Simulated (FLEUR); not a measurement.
## A series of single points on AgI

System: AgI (P6₃mc, 4 atoms in the cell).
Method: Kohn-Sham DFT of a periodic cell, PBEsol, all-electron, no spin polarisation (FLEUR MaX-R8.1 (later development tree)).

The 7 runs differ only in the geometry, by an even scaling of the cell at fixed fractional positions. The structure derives from an entry of the Crystallography Open Database.

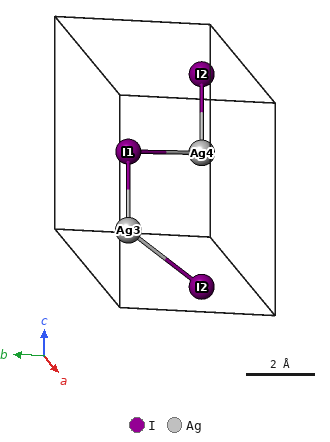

Figure 1. The structure of run 4 (ball-and-stick view of the cell of the calculation, seen at an oblique angle; atoms are numbered from 1 in the order of the input). An atom can appear more than once, as a periodic image.

### Input of run 4
```
<?xml version="1.0" encoding="UTF-8" standalone="no"?>
<fleurInput fleurInputVersion="0.39">
   <comment>
      AgI                                                                                                 
   </comment>
   <calculationSetup>
      <cutoffs Kmax="4.38" Gmax="13.6" GmaxXC="13.6" numbands="0"/>
      <scfLoop itmax="60" minDistance="0.00001" maxIterBroyd="15" imix="Anderson" alpha="0.05" precondParam="0.0" spinf="2.0" sdNocoIR="T"/>
      <coreElectrons ctail="T" frcor="F" kcrel="0" coretail_lmax="0"/>
      <xcFunctional name="PBEs" relativisticCorrections="F"/>
      <magnetism jspins="1"/>
      <soc l_soc="F" theta="0.0" phi="0.0" spav="F"/>
      <expertModes spex="0" secvar="F"/>
      <geometryOptimization l_f="F" forcealpha="1.0" forcemix="BFGS" epsdisp="0.00001" epsforce="0.00001"/>
      <ldaU l_linMix="F" mixParam="0.05" spinf="1.0"/>
   </calculationSetup>
   <cell>
      <bzIntegration valenceElectrons="84.0" mode="hist" fermiSmearingEnergy="0.00183747">
         <kPointListSelection listName="default-1"/>
         <!-- k-points included here -->
         <xi:include xmlns:xi="http://www.w3.org/2001/XInclude" href="kpts.xml"> </xi:include>
      </bzIntegration>
      <!-- symmetry operations included here -->
      <xi:include xmlns:xi="http://www.w3.org/2001/XInclude" href="sym.xml"> </xi:include>
      <bulkLattice scale="1.0">
         <bravaisMatrix>
            <row-1>    8.6738429119139990     0.0000000000000000     0.0000000000000000</row-1>
            <row-2>   -4.3369214559569995     7.5117683102087209     0.0000000000000000</row-2>
            <row-3>    0.0000000000000000     0.0000000000000000    14.2107404569919975</row-3>
         </bravaisMatrix>
      </bulkLattice>
   </cell>
   <atomSpecies>
      <species name="Iodine (I)" element="I" atomicNumber="53">
         <mtSphere radius="2.24" gridPoints="763" logIncrement="0.017"/>
         <atomicCutoffs lmax="9" lnonsphr="9"/>
         <electronConfig flipSpins="F">
            <coreConfig>(1s1/2) (2s1/2) (2p1/2) (2p3/2) (3s1/2) (3p1/2) (3p3/2) (4s1/2) (3d3/2) (3d5/2)</coreConfig>
            <valenceConfig>(4p1/2) (4p3/2) (5s1/2) (4d3/2) (4d5/2) (5p1/2) (5p3/2)</valenceConfig>
            <stateOccupation state="(5p1/2)" spinUp="0.833333" spinDown="0.833333"/>
            <stateOccupation state="(5p3/2)" spinUp="1.666667" spinDown="1.666667"/>
         </electronConfig>
         <energyParameters s="5" p="5" d="5" f="4"/>
         <lo type="SCLO" l="1" n="4" eDeriv="0"/>
         <lo type="SCLO" l="1" n="4" eDeriv="1"/>
         <lo type="SCLO" l="2" n="4" eDeriv="0"/>
         <lo type="SCLO" l="2" n="4" eDeriv="1"/>
         <lo type="SCLO" l="0" n="5" eDeriv="2"/>
         <lo type="SCLO" l="3" n="4" eDeriv="2"/>
      </species>
      <species name="Silver (Ag)" element="Ag" atomicNumber="47">
         <mtSphere radius="2.49" gridPoints="847" logIncrement="0.015"/>
         <atomicCutoffs lmax="10" lnonsphr="10"/>
         <electronConfig flipSpins="F">
            <coreConfig>(1s1/2) (2s1/2) (2p1/2) (2p3/2) (3s1/2) (3p1/2) (3p3/2) (3d3/2) (3d5/2)</coreConfig>
            <valenceConfig>(4s1/2) (4p1/2) (4p3/2) (5s1/2) (4d3/2) (4d5/2)</valenceConfig>
            <stateOccupation state="(5s1/2)" spinUp="0.500000" spinDown="0.500000"/>
         </electronConfig>
         <energyParameters s="5" p="5" d="4" f="4"/>
         <lo type="SCLO" l="0" n="4" eDeriv="0"/>
         <lo type="SCLO" l="1" n="4" eDeriv="0"/>
         <lo type="SCLO" l="1" n="4" eDeriv="1"/>
         <lo type="SCLO" l="2" n="4" eDeriv="2"/>
         <lo type="SCLO" l="3" n="4" eDeriv="2"/>
      </species>
   </atomSpecies>
   <atomGroups>
      <atomGroup species="Iodine (I)">
         <relPos label="                   1">1.000/3.000 -1.000/3.000 1.000/2.000</relPos>
         <relPos label="                   2">-1.000/3.000 1.000/3.000 .0000000000</relPos>
         <force calculate="T" relaxXYZ="TTT"/>
      </atomGroup>
      <atomGroup species="Silver (Ag)">
         <relPos label="                   3">1.000/3.000 -1.000/3.000 .1300000000</relPos>
         <relPos label="                   4">-1.000/3.000 1.000/3.000 -.3700000000</relPos>
         <force calculate="T" relaxXYZ="TTT"/>
      </atomGroup>
   </atomGroups>
   <output dos="F" band="F" slice="F">
      <checks vchk="F" cdinf="F"/>
      <bandDOS minEnergy="-.5*Htr" maxEnergy="0.5*Htr" sigma="0.015" storeEVData="T"/>
      <vacuumDOS vacdos="F" integ="F" star="F" nstars="0" locx1="0.0" locy1="0.0" locx2="0.0" locy2="0.0" nstm="0" tworkf="0.0"/>
      <unfoldingBand unfoldBand="F" supercellX="1" supercellY="1" supercellZ="1"/>
      <plotting iplot="0" polar="F">
         <plot TwoD="T" vec1="  1.0  0.0  0.0" vec2="  0.0  1.0  0.0" vec3="  0.0  0.0  1.0" zero="  0.0  0.0  0.0" file="plot"/>
      </plotting>
      <chargeDensitySlicing numkpt="0" minEigenval="0.0" maxEigenval="0.0" nnne="0" pallst="F"/>
      <specialOutput eonly="F"/>
      <moessbauerParams electricFieldGradient="T" isomerShift="T" coreHyperfine="T" valenceHyperfine="T"/>
      <magneticCircularDichroism mcd="F" energyLo="-10.0" energyUp="0.0"/>
   </output>
  <!-- We include the file relax.xml here to enable relaxations (see documentation) -->
  <xi:include xmlns:xi="http://www.w3.org/2001/XInclude" href="relax.xml"> <xi:fallback/> </xi:include>
</fleurInput>
```

Command:
```bash
inpgen -f crystal.txt -profile fastHighL; mpirun -n 4 fleur_MPI -pe_per_kpt 1
```

Run 6 has the same physical settings and fractional positions; its lattice vectors (Å) are:
```
   4.650402    0.000000    0.000000
  -2.325201    4.027366    0.000000
   0.000000    0.000000    7.618959
```

### Results, with one run withheld

| run | volume per atom (Å³) | free energy per atom, from the lowest run given (meV) | gap on the mesh (eV) |
| --- | --- | --- | --- |
| 1 | 32.243 | 6.04 | 1.24 |
| 2 | 32.929 | 1.32 | 1.24 |
| 3 | 33.616 | 0.00 | 1.24 |
| 4 | 34.302 | 1.64 | 1.24 |
| 5 | 34.988 | 5.83 | 1.24 |
| 6 | 35.674 | ? | ? |
| 7 | 36.360 | 20.80 | 1.24 |

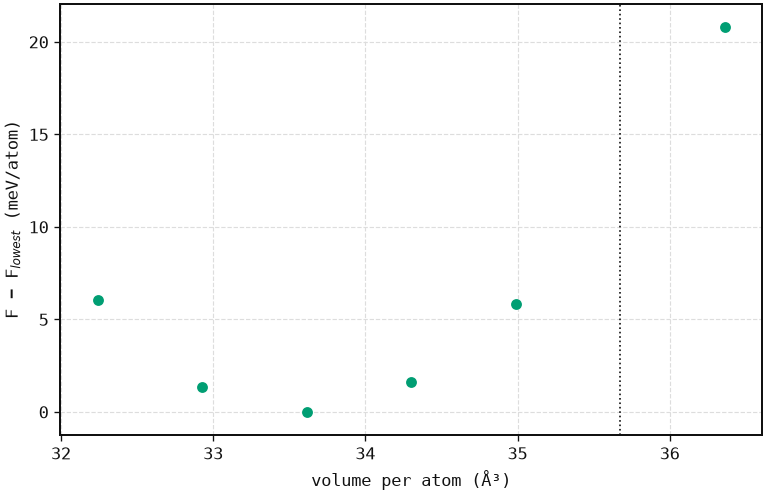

Figure 2. Free energy per atom of the runs given; the dotted line marks run 6.

Fit the runs given and predict run 6.

A cubic polynomial in V^(−2/3) (the Birch–Murnaghan form), fitted to the 6 runs given, misses them by at most 0.01 meV per atom. With x = V^(−2/3) − 0.09523 Å⁻², it reads F = 0.64559 − 1499.8 x + 8.5199e+05 x² + 6.5471e+06 x³ (meV per atom). At run 6 it gives 12.33 meV per atom, and the run itself gives 12.32. The fit has its minimum at 33.566 Å³ per atom, where V d²F/dV² gives 34.1 GPa. Cell shape and fractional positions are held, so this is the stiffness under even scaling; the relaxed bulk modulus wasn't computed.

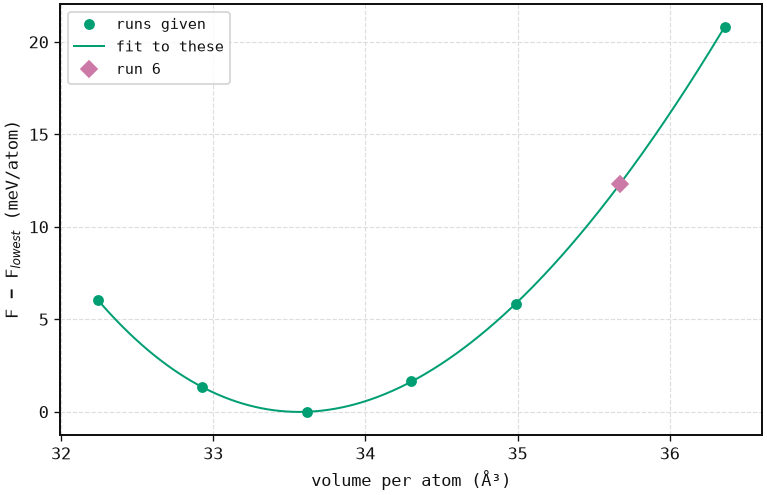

Figure 3. The fit and the withheld run.

### Output (run 6)
```
Welcome to FLEUR        (www.flapw.de)
      MaX-Release 8.1          (www.max-centre.eu)

 ========== k-point set info ==========
 Selected k-point list: default-1
 k-point list type: mesh
 7 x 7 x 4
 Number of k points: 24

 ------------Calculation Setup---------------------------
 Number of MPI-tasks      :            4
 Number of PE/node        :            4
 Number of OMP-threads    :            1
 Using exactly            1  PE per kpt
 k-points in parallel     :            4
 pe's per k-point         :            1
 No of k-point loops      :            6
 Using exactly            1  PE per kpt
 Using exactly            1  PE per kpt
 Using exactly            1  PE per kpt
 Eigenvalue solver        :       lapack
 Number of basis functions:         1552
 Approximate size of matrices (H+S) per k-point:         0.072 GB
 --------------------------------------------------------

 Iteration:     1   Distance:       4.97167218 me/bohr^3

 Iteration:     2   Distance:       4.51529651 me/bohr^3

 Iteration:     3   Distance:       2.74131152 me/bohr^3

 Iteration:     4   Distance:       0.95959624 me/bohr^3

 Iteration:     5   Distance:       0.50574324 me/bohr^3

 Iteration:     6   Distance:       0.05767728 me/bohr^3

 Iteration:     7   Distance:       0.05608805 me/bohr^3

 Iteration:     8   Distance:       0.01320528 me/bohr^3

 Iteration:     9   Distance:       0.00331201 me/bohr^3

 Iteration:    10   Distance:       0.00315286 me/bohr^3

 Iteration:    11   Distance:       0.00060539 me/bohr^3

 Iteration:    12   Distance:       0.00025348 me/bohr^3

 Iteration:    13   Distance:       0.00017682 me/bohr^3

 Iteration:    14   Distance:       0.00001850 me/bohr^3

 Iteration:    15   Distance:       0.00001751 me/bohr^3

 Iteration:    16   Distance:       0.00001589 me/bohr^3

 Iteration:    17   Distance:       0.00000603 me/bohr^3

 ********************************************************************
 Run finished successfully
 Stop message:
   all done
 ********************************************************************
```

Wall time of the runs with 4 atoms in the input: PBEsol single point, 2.2 min; PBEsol equation of state (6 runs), 1.9 to 2.9 min each. They ran on 4 MPI ranks of Intel Xeon 6975P-C (Granite Rapids). Each time covers all that its run computed. The hosts were shared with other jobs.
